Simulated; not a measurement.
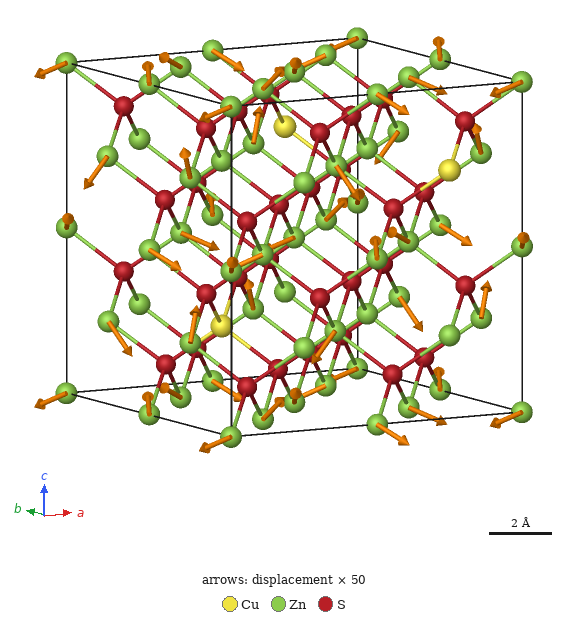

A relaxation of a defect cell of composition Zn₁₅CuS₁₆ (cell charge −1). The starting structure is drawn; orange arrows show the displacements, magnified 50 times.

The picture is a ball-and-stick view of the conventional cell (2 times the calculation's cell), seen from a free direction. Lengths and directions refer to the drawn axes.

All numbers below come from an electronic-structure code, DFT PBE, scalar-relativistic, plane waves, PAW. (plane-wave cutoff 420 eV; k-point mesh 2 × 2 × 2; occupations gaussian; smearing width 0.02 eV; mesh shifted by (0.5, 0.5, 0.5); no spin polarisation; atoms relaxed in a fixed cell; force threshold 0.03 eV/Å; at most 40 steps)

Q: Which element moves most?

A: Zinc: up to 0.028 Å, against 0.005 Å for sulfur.

Q: Describe the change and its energy.

A: The largest moves, 0.028 Å, are those of Zn atoms. By element the largest moves are Zn 0.028 Å, S 0.005 Å. Cu stays in place. The cell stays as it was. Near-neighbour distances that change, for instance: S–Zn 2.352 → 2.325 Å, S–Zn 2.360 → 2.372 Å. Over 2 geometry steps the energy falls by 37.5 meV per cell of the calculation. Largest force component: 0.15 eV/Å at the start, 0.0053 eV/Å at the end. The run took 27 s on 8 threads of Arm Neoverse V1 (shared host), peak memory 1.5 GiB.

Limits of the set-up: the cell is charged, on a uniform background, and energies carry no finite-size correction.
